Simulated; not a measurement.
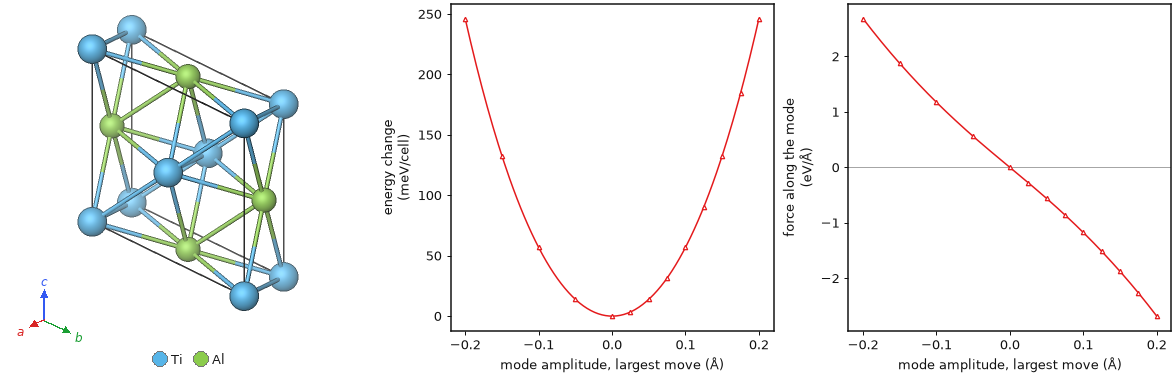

Plotted: energy change and force along the mode against mode amplitude for TiAl, space group P4/mmm (No. 123). The cell is drawn beside the plot.

The given structure:
```yaml
crystal:
  lattice:
    - [-2.82209, 0.00000, 0.00000]
    - [0.00000, 2.82209, 4.07677]
    - [0.00000, 2.82209, -4.07677]
  atoms:
    - { symbol: Ti, position: [0.00000, 0.50000, 0.50000] }
    - { symbol: Ti, position: [0.00000, 0.00000, 0.00000] }
    - { symbol: Al, position: [0.50000, 0.50000, 0.00000] }
    - { symbol: Al, position: [0.50000, 0.00000, 0.50000] }
```

Displacement pattern for amplitude 1 (x, y, z for each atom, in the order of the cell):
| atom | x | y | z |
| --- | --- | --- | --- |
| Ti1 | 0.00 | 0.00 | 1.00 |
| Ti2 | 0.00 | 0.00 | −1.00 |
| Al3 | 0.00 | −0.78 | 0.00 |
| Al4 | 0.00 | 0.78 | 0.00 |

Computed with an electronic-structure code: a normal mode of the cell frozen into a crystal at growing amplitude, by plane-wave density functional theory with PAW datasets, free energies less that of the undisturbed cell; scalar-relativistic. Level: PBE, no spin polarisation.

- wave cutoff: 420 eV
- k mesh: 22×14×14
- occupations: Gaussian
- smearing width: 0.15 eV
- k shift: (0, 0, 0) (mesh steps)
- start: relaxed

The points at mode amplitude −0.15, −0.05, 0.1 and 0.2 follow from computed ones by symmetry.

**Does the undistorted structure sit at the bottom of the curve?**

Yes: the energy rises on both sides of the starting structure, which is therefore a minimum along this path.

**Read off the course of the force along the mode.**

It falls from 2.68 eV/Å at mode amplitude −0.200 Å to −2.68 eV/Å at 0.200 Å, and changes sign near 0.000 Å.

The computed values:

```json
{"mode amplitude, largest move (Å)": "-0.200", "energy change (meV/cell)": "246.2", "force along the mode (eV/Å)": "2.68"}
{"mode amplitude, largest move (Å)": "-0.150", "energy change (meV/cell)": "132.7", "force along the mode (eV/Å)": "1.88"}
{"mode amplitude, largest move (Å)": "-0.100", "energy change (meV/cell)": "56.9", "force along the mode (eV/Å)": "1.17"}
{"mode amplitude, largest move (Å)": "-0.050", "energy change (meV/cell)": "13.9", "force along the mode (eV/Å)": "0.56"}
{"mode amplitude, largest move (Å)": "0.000", "energy change (meV/cell)": "0.0", "force along the mode (eV/Å)": "0.00"}
{"mode amplitude, largest move (Å)": "0.025", "energy change (meV/cell)": "3.4", "force along the mode (eV/Å)": "-0.28"}
{"mode amplitude, largest move (Å)": "0.050", "energy change (meV/cell)": "13.9", "force along the mode (eV/Å)": "-0.56"}
{"mode amplitude, largest move (Å)": "0.075", "energy change (meV/cell)": "31.5", "force along the mode (eV/Å)": "-0.86"}
{"mode amplitude, largest move (Å)": "0.100", "energy change (meV/cell)": "56.9", "force along the mode (eV/Å)": "-1.17"}
{"mode amplitude, largest move (Å)": "0.125", "energy change (meV/cell)": "90.4", "force along the mode (eV/Å)": "-1.51"}
{"mode amplitude, largest move (Å)": "0.150", "energy change (meV/cell)": "132.7", "force along the mode (eV/Å)": "-1.88"}
{"mode amplitude, largest move (Å)": "0.175", "energy change (meV/cell)": "184.4", "force along the mode (eV/Å)": "-2.26"}
{"mode amplitude, largest move (Å)": "0.200", "energy change (meV/cell)": "246.2", "force along the mode (eV/Å)": "-2.68"}
```

Timing: 9 of the runs behind this (PBE single point; inputs of 4 atoms) took 58 to 77 s of wall time each (median 66 s), on 2 threads of Intel Xeon at 2.5 GHz (Skylake/Cascade Lake). Launch command: `dft run input.yaml --threads 2 --pin off --max-ram 5120MiB --backend cpu --events-out ev --progress --plain --runs-dir out`. The hosts were shared, so the times are rough. The program was a development build.
